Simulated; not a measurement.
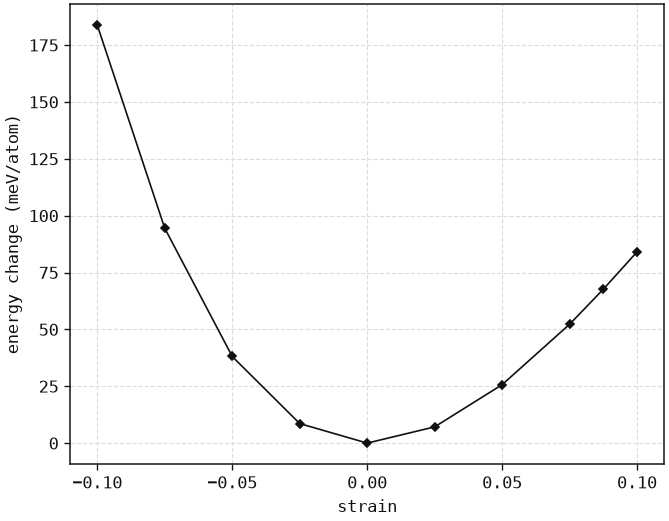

Figure. Energy change against strain for SnSe, space group Fm-3m (No. 225).

The energy rises on both sides of the starting structure, which is therefore the lowest of these points. The energy change is 184 meV/atom at strain −0.1000 and 84 meV/atom at 0.1000; the lowest computed point is at strain 0.0000 (0 meV/atom). The slope of stress against strain at the start, which at zero pressure is the clamped-ion constant C11, is 158 GPa. The tensile stress at start is 0.014 GPa.

Method: homogeneous strain of a crystal along one Voigt pattern with engineering shear, fractional coordinates fixed, by plane-wave density functional theory with PAW datasets, free energies less that of the undisturbed cell; scalar-relativistic. Level: LDA, no spin polarisation.

- wave cutoff: 420 eV
- k mesh: 8×8×8
- occupations: Gaussian
- smearing width: 0.05 eV
- k shift: (0, 0, 0) (mesh steps)
- start: relaxed
- strain pattern: (1, 0, 0, 0, 0, 0) (xx yy zz yz xz xy with engineering shear)

Starting cell:
```yaml
crystal:
  lattice:
    - [0.00000, 2.94665, 2.94665]
    - [2.94665, 0.00000, 2.94665]
    - [2.94665, 2.94665, 0.00000]
  atoms:
    - { symbol: Sn, position: [0.00000, 0.00000, 0.00000] }
    - { symbol: Se, position: [0.50000, 0.50000, 0.50000] }
```

Run times: 10 of the runs behind this (LDA single point; inputs of 2 atoms) needed 4.4 to 9.4 s of wall time each (median 7.9 s), on one thread of Intel Xeon at 2.5 GHz (Skylake/Cascade Lake). Launch command: `dft run input.yaml --threads 1 --pin off --max-ram 2560MiB --backend cpu --events-out ev --progress --plain --runs-dir out`. The hosts were shared, and the program was a development build.
